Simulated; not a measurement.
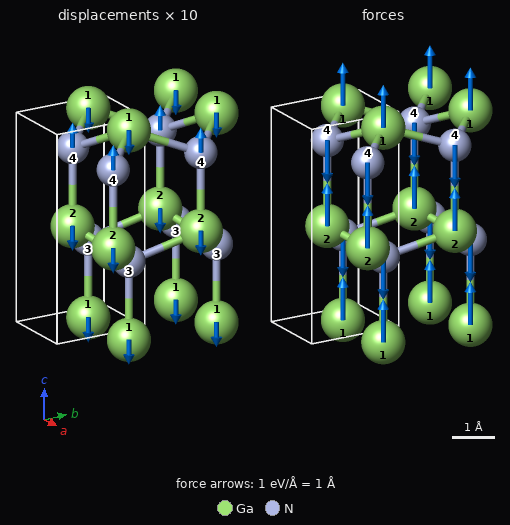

Left: a symmetric starting cell of GaN, with blue arrows for the displacements applied to it (without the part that the change of the cell carries along). Right: the displaced structure with the computed forces. Besides, the cell is strained by +2.5 % along c and −0.5 % across it (volume +1.3 %). The picture is a ball-and-stick view of the cell of the calculation, repeated 2 × 2 × 1 with one cell outlined, seen slightly off an axis.

Level of theory: DFT r2SCAN, scalar-relativistic, plane waves, PAW. (plane-wave cutoff 500 eV; k-point mesh 12 × 12 × 6; occupations gaussian; smearing width 0.02 eV; no spin polarisation)

Q: Where do the forces point?

A: Atoms are displaced by 0.06 Å relative to the cell: Ga1 0.06 Å along −c, N3 0.06 Å along +c. No relaxation follows. The starting cell wasn't computed here and needn't be at equilibrium, so the pressure needn't be due to the change alone. Among the bonded contacts that change: Ga–N 1.944 → 1.904 to 2.108 Å. The space group stays P6_3mc (No. 186). The pressure is 1.0 GPa (not all of it need come from the change, since the unchanged cell can be under pressure at this level too). The principal stresses (compression positive) are −10.1 GPa along c and 6.6 GPa across it. The largest forces, 1.1 eV/Å, act on Ga1, Ga2, N3 and N4; on Ga1 it points along +c. The forces point straight back along the displacements (cosine −1.00).

Cost: the r2SCAN single point behind this (4 atoms in its input) needed 18 s on one thread (processor not recorded). The program was a development build.
